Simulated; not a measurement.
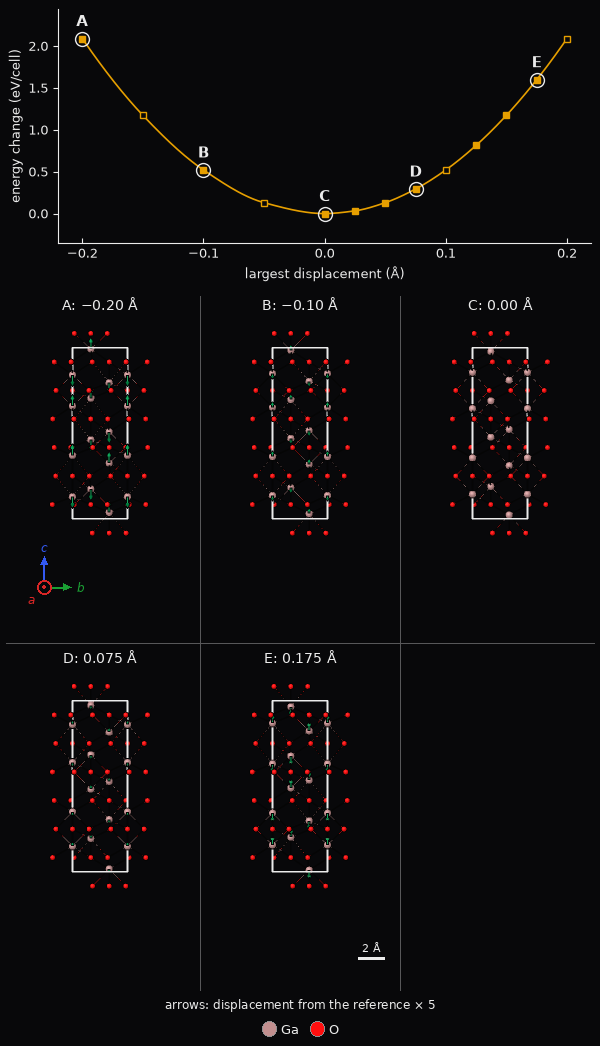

Energy scan for solid Ga$_{2}$O$_{3}$ (R-3c), in which a normal mode at the zone centre is frozen in with the cell fixed, the amplitude being the largest displacement of an atom. The lettered frames are marked on the plot. Hollow markers are points alike by symmetry, not computed again. The picture is a ball-and-stick view of the conventional cell (3 times the calculation's cell), repeated 1 × 1 × 1 with one cell outlined, seen along the a axis. Green arrows: displacements from the reference. Lengths and directions refer to the drawn axes.

The calculation used DFT PBE, scalar-relativistic, plane waves, PAW. (plane-wave cutoff 420 eV; k-point mesh 6 × 6 × 6; occupations gaussian; smearing width 0.05 eV; no spin polarisation). Energies (free energies at the smearing named) are counted from the relaxed crystal.

Question: Read off the main features of the energy profile.

Answer: The harmonic wavenumber of the mode is 318 cm⁻¹, a stable vibration. The lowest computed point lies at the amplitude 0.00 Å (0.00 eV/cell). The well is symmetric. At the highest point the shortest interatomic distance is 1.89 Å, against 1.95 Å in the reference. The distortion takes the space group from R-3c to R32.

The computed points:

```csv
largest displacement (Å),energy change (eV/cell)
−0.200,2.09
−0.150,1.17
−0.100,0.52
−0.050,0.13
0.000,0.00
0.025,0.03
0.050,0.13
0.075,0.29
0.100,0.52
0.125,0.81
0.150,1.17
0.175,1.60
0.200,2.09
```

Points that are alike by symmetry were computed once.

Wall time of the runs, where recorded: PBE single point (9 runs, 10 atoms), 6.6 to 14 s each; PBE phonon run, 2.5 min. They ran on 2 threads of Arm Neoverse V2 or Intel Xeon Platinum 8259CL (Skylake/Cascade Lake). Launch command: `dft run input.yaml --threads 2 --pin off --max-ram 5120MiB --backend cpu --events-out ev --progress --plain --runs-dir out`. Each time covers all that its run computed. The hosts were shared, and the program was a development build.
